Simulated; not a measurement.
# Mending a single-point calculation on ZrS

System: ZrS (Fm-3m, 2 atoms in the cell).
Method of run A: DFT, PBEsol, plane waves, PAW, no spin polarisation.

The structure derives from an entry of the Crystallography Open Database. Some settings of this run were made unusual or wrong on purpose. Text and figures count atoms from 1; the logs count them from 0 in places.

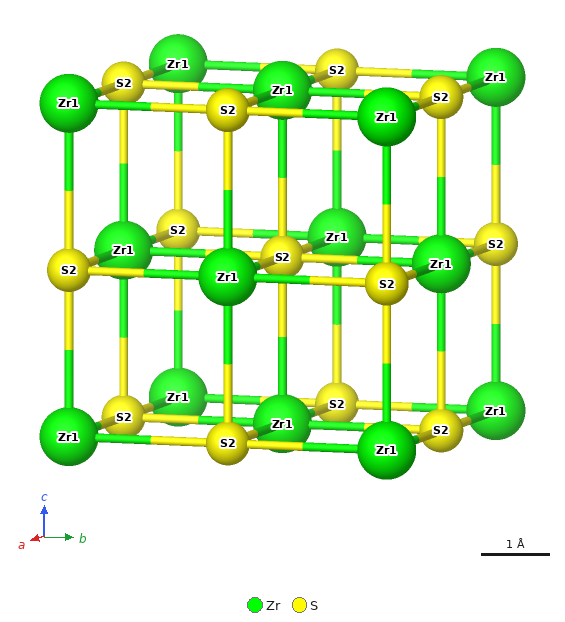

Fig. 1: The structure as given in the input (ball-and-stick view of the cell 4 times as large as that of the calculation, set on its symmetry axes, seen slightly off an axis; atoms are numbered from 1 in the order of the input). Near neighbours in the crystal (not all of them lie inside the picture): Zr has 6 S at 2.51 Å; S has 6 Zr at 2.51 Å.

**The input, run A**
```yaml
crystal:
  lattice:
    - [0.0, 2.5055830895, 2.5055830895]
    - [2.5055830895, 0.0, 2.5055830895]
    - [2.5055830895, 2.5055830895, 0.0]
  atoms:
    - { symbol: Zr, position: [0.0, 0.0, 0.0] }
    - { symbol: S, position: [0.5, 0.5, 0.5] }
basis:
  ecutwfc: 420
kpoints:
  mp_grid: { grid: [1, 1, 1] }
hamiltonian:
  xc: pbesol
scf:
  occupations: { method: gaussian, width: 0.15 }
  max_iter: 80
output:
  forces: true
  eigenvalues: true
  stress: true
```

Command:
```bash
dft run input.yaml --threads 2 --pin off --max-ram 5120MiB --backend cpu --events-out ev --progress --plain --runs-dir out
```

Hardware: 2 threads of Intel Xeon @ 2.70GHz, 189 GiB of memory available, shared host.

**Output, shortened to warnings, some set-up lines, iterations and results (run A)**
```
Basis set: ecut = 420 eV, 609 PW (Γ), exchange–correlation on 48×48×48 points (8 copies of the dense FFT grid, shifted against one another)
Symmetry: 48 space group operations
k-points: 1
Initial density: superposition of atomic densities (neutral atoms: chi_scale 0, normalization atom), corrected by the library's trained network
[...]
SCF iter   1: F=—  HF=-5002.380644 eV  |F-HF|=—  |Δ(HF+E_count)|=         —  Δρ=9.66e-2  dr2=4.60e0  ethr=1.77e-3  ⟨swp⟩=5.0  Hψ=68  notcnv=0
SCF iter   2: F=—  HF=-5003.317423 eV  |F-HF|=—  |Δ(HF+E_count)|=   9.37e-1  Δρ=2.44e-1  dr2=3.19e1  ethr=1.77e-3  ⟨swp⟩=5.0  Hψ=125  notcnv=0  recentre
SCF iter   3: F=—  HF=-5001.603443 eV  |F-HF|=—  |Δ(HF+E_count)|=    1.71e0  Δρ=7.27e-2  dr2=2.75e0  ethr=1.77e-3  ⟨swp⟩=4.0  Hψ=47  notcnv=0
SCF iter   4: F=—  HF=-5000.927032 eV  |F-HF|=—  |Δ(HF+E_count)|=   6.76e-1  Δρ=4.56e-2  dr2=1.12e0  ethr=1.77e-3  ⟨swp⟩=3.0  Hψ=31  notcnv=0
SCF iter   5: F=—  HF=-5002.600597 eV  |F-HF|=—  |Δ(HF+E_count)|=    1.67e0  Δρ=2.35e-1  dr2=2.98e1  ethr=1.77e-3  ⟨swp⟩=3.0  Hψ=36  notcnv=0  recentre
[... 7 lines ...]
SCF iter  13: F=—  HF=-5000.774712 eV  |F-HF|=—  |Δ(HF+E_count)|=   1.10e-5  Δρ=2.51e-4  dr2=3.30e-5  ethr=4.85e-7  ⟨swp⟩=1.0  Hψ=15  notcnv=0
SCF iter  14: F=—  HF=-5000.774712 eV  |F-HF|=—  |Δ(HF+E_count)|=   3.22e-7  Δρ=1.90e-4  dr2=1.95e-5  ethr=1.83e-7  ⟨swp⟩=1.0  Hψ=15  notcnv=0
SCF iter  15: F=—  HF=-5000.774711 eV  |F-HF|=—  |Δ(HF+E_count)|=   6.27e-7  Δρ=4.94e-5  dr2=1.32e-6  ethr=1.08e-7  ⟨swp⟩=1.0  Hψ=15  notcnv=0
SCF iter  16: F=-5000.774711 eV  HF=-5000.774711 eV  |F-HF|=3.42e-8  |Δ(HF+E_count)|=   4.30e-8  Δρ=8.59e-6  dr2=4.04e-8  ethr=5.56e-10  ⟨swp⟩=7.0  Hψ=72  notcnv=0
SCF 1 converged in 16 iterations: F = -5000.774711 eV  dr2 = 4.04e-8
SCF converged after 16 iterations
Free energy (F): -5000.774711 eV
Harris-Foulkes:  -5000.774711 eV  (|F-HF|=3.42e-8)
Internal energy: -5000.418628 eV  (E = F + TS)
E sigma→0 (E₀):  -5000.596670 eV
Entropy (-TS):   -0.356083 eV (-178.042 meV/atom)
Fermi energy:    14.961381 eV
--- Per-component energies (eV) ---
  E_band       = -12.005116
  E_kinetic    = 480.618135
  E_local      = -629.711292  (includes V_loc(G=0)·N_el)
  E_nonlocal   = 106.751593
  E_hartree    = 202.652041
  E_xc         = -265.129874
  E_vxc        = -288.916699  (∫ρ·V_xc dr)
  E_paw        = -3484.649979  (= ΣΔE_a)
  E_vpaw       = -86.052622  (= ΣTr[D̂ρ^β])
  E_aug_tail   = 0.000027  (compensation charges beyond the density's cutoff)
  E_ewald      = -1411.176949
  E_core_change = 0.227670  (= ΣΔE_core)
  E_smearing   = -0.356083  (= −TS)
  E_closure    = -0.000000  (closes the sum)
  Σ components = -5000.774711   (vs F -5000.774711, Δ=0.00e0)
--- Forces (eV/Å), atoms counted from 1 ---
  atom   1  Zr    -0.00000000     0.00000000     0.00000000
  atom   2  S      0.00000000    -0.00000000    -0.00000000
  max |Σ_I F_I| component: 4.85e-26 eV/Å
--- Stress (GPa, compression-positive) ---
       95.268208       0.000000      -0.000000
        0.000000      95.268208       0.000000
       -0.000000       0.000000      95.268208
  P = ⅓ Tr σ = 95.2682 GPa (952.682 kbar)
```

Question: What went wrong, and how is the input to be mended?

Answer: The input was spoiled on purpose: one k-point for a small cell (`kpoints.mp_grid.grid`). One point cannot sample the zone of a small cell. The program still converged; that alone doesn't make its numbers results for the intended system.

A run of the same system that converges differs from this input as follows (lines with − go, lines with + come):
```diff
-  mp_grid: { grid: [1, 1, 1] }
+  mp_grid: { grid: [20, 20, 20] }
-  max_iter: 80
```

**Output, shortened to warnings, some set-up lines, iterations and results (run B)**
```
Basis set: ecut = 420 eV, 609 PW (Γ), exchange–correlation on 48×48×48 points (8 copies of the dense FFT grid, shifted against one another)
Symmetry: 48 space group operations
k-points: 256 of 8000
Initial density: superposition of atomic densities (neutral atoms: chi_scale 0, normalization atom), corrected by the library's trained network
[...]
SCF iter   1: F=—  HF=-5016.473641 eV  |F-HF|=—  |Δ(HF+E_count)|=         —  Δρ=4.41e-3  dr2=6.43e-3  ethr=1.77e-3  ⟨swp⟩=5.6  Hψ=42368  notcnv=0
SCF iter   2: F=—  HF=-5016.470389 eV  |F-HF|=—  |Δ(HF+E_count)|=   3.25e-3  Δρ=3.01e-3  dr2=3.08e-3  ethr=3.57e-5  ⟨swp⟩=1.4  Hψ=6548  notcnv=0
SCF iter   3: F=—  HF=-5016.469544 eV  |F-HF|=—  |Δ(HF+E_count)|=   8.45e-4  Δρ=9.05e-4  dr2=3.01e-4  ethr=1.71e-5  ⟨swp⟩=2.0  Hψ=5806  notcnv=0
SCF iter   4: F=—  HF=-5016.469469 eV  |F-HF|=—  |Δ(HF+E_count)|=   7.46e-5  Δρ=5.60e-4  dr2=1.01e-4  ethr=1.67e-6  ⟨swp⟩=1.2  Hψ=3907  notcnv=0
SCF iter   5: F=—  HF=-5016.469446 eV  |F-HF|=—  |Δ(HF+E_count)|=   2.28e-5  Δρ=1.90e-4  dr2=1.18e-5  ethr=5.62e-7  ⟨swp⟩=2.0  Hψ=6075  notcnv=0
SCF iter   6: F=—  HF=-5016.469429 eV  |F-HF|=—  |Δ(HF+E_count)|=   1.76e-5  Δρ=5.01e-5  dr2=8.68e-7  ethr=6.56e-8  ⟨swp⟩=2.3  Hψ=5803  notcnv=0
SCF iter   7: F=-5016.469428 eV  HF=-5016.469428 eV  |F-HF|=2.46e-8  |Δ(HF+E_count)|=   3.31e-7  Δρ=9.34e-6  dr2=3.00e-8  ethr=5.56e-10  ⟨swp⟩=5.9  Hψ=19581  notcnv=0
SCF 1 converged in 7 iterations: F = -5016.469428 eV  dr2 = 3.00e-8
SCF converged after 7 iterations
Free energy (F): -5016.469428 eV
Harris-Foulkes:  -5016.469428 eV  (|F-HF|=2.46e-8)
Internal energy: -5016.457967 eV  (E = F + TS)
E sigma→0 (E₀):  -5016.463698 eV
Entropy (-TS):   -0.011461 eV (-5.731 meV/atom)
Fermi energy:    16.849492 eV
--- Per-component energies (eV) ---
  E_band       = -32.396868
  E_kinetic    = 452.585546
  E_local      = -619.282227  (includes V_loc(G=0)·N_el)
  E_nonlocal   = 109.591553
  E_hartree    = 198.211867
  E_xc         = -261.945093
  E_vxc        = -284.898250  (∫ρ·V_xc dr)
  E_paw        = -3484.670360  (= ΣΔE_a)
  E_vpaw       = -86.821827  (= ΣTr[D̂ρ^β])
  E_aug_tail   = 0.000025  (compensation charges beyond the density's cutoff)
  E_ewald      = -1411.176949
  E_core_change = 0.227670  (= ΣΔE_core)
  E_smearing   = -0.011461  (= −TS)
  E_closure    = 0.000000  (closes the sum)
  Σ components = -5016.469428   (vs F -5016.469428, Δ=0.00e0)
--- Forces (eV/Å), atoms counted from 1 ---
  atom   1  Zr    -0.00000000     0.00000000     0.00000000
  atom   2  S      0.00000000    -0.00000000     0.00000000
  max |Σ_I F_I| component: 1.12e-30 eV/Å
--- Stress (GPa, compression-positive) ---
       16.523536      -0.000000       0.000000
        0.000000      16.523536       0.000000
        0.000000       0.000000      16.523536
  P = ⅓ Tr σ = 16.5235 GPa (165.235 kbar)
```

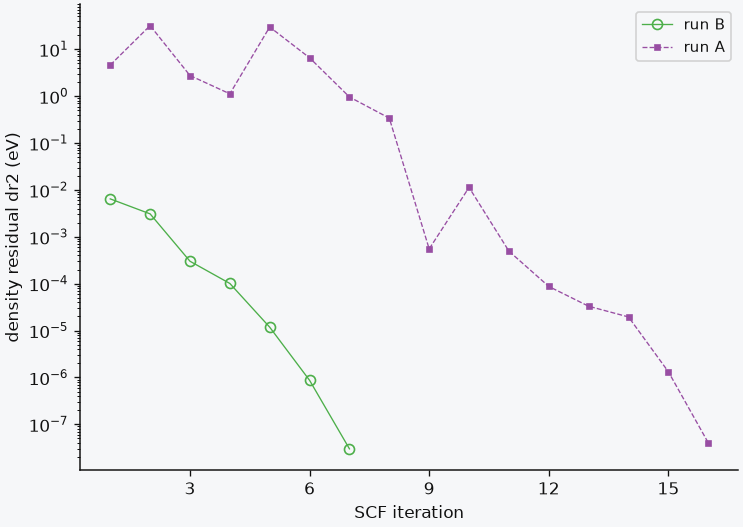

Fig. 2: Convergence of the two runs: density residual dr2 against the SCF iteration. Run B takes 7 iterations in all, and run A takes 16.

**The two runs side by side**

```tsv
quantity	run A	run B
outcome	converged	converged
free energy per atom (eV)	−2500.3874	−2508.2347
energy per atom, smearing taken to zero (eV)	−2500.2983	−2508.2318
gap on the mesh (eV)	0.00	0.00
pressure (GPa)	95.27	16.52
largest force (eV/Å)	0.000	0.000
SCF iterations	16	7
irreducible k-points	1	256
plane waves at Γ	609	609
wall time (shared host)	0.99 s	6.2 s
```

The free energy of run B is 7847.4 meV per atom lower, which comes mainly from the change of mesh; a solver setting shouldn't move a converged energy. The pressure goes from 95.27 to 16.52 GPa. The SCF takes 7 iterations against 16. The irreducible k-points go from 1 to 256.

Notes on run B: The cell is under a pressure of 16.5 GPa at this level, so it is not at its volume of zero pressure.
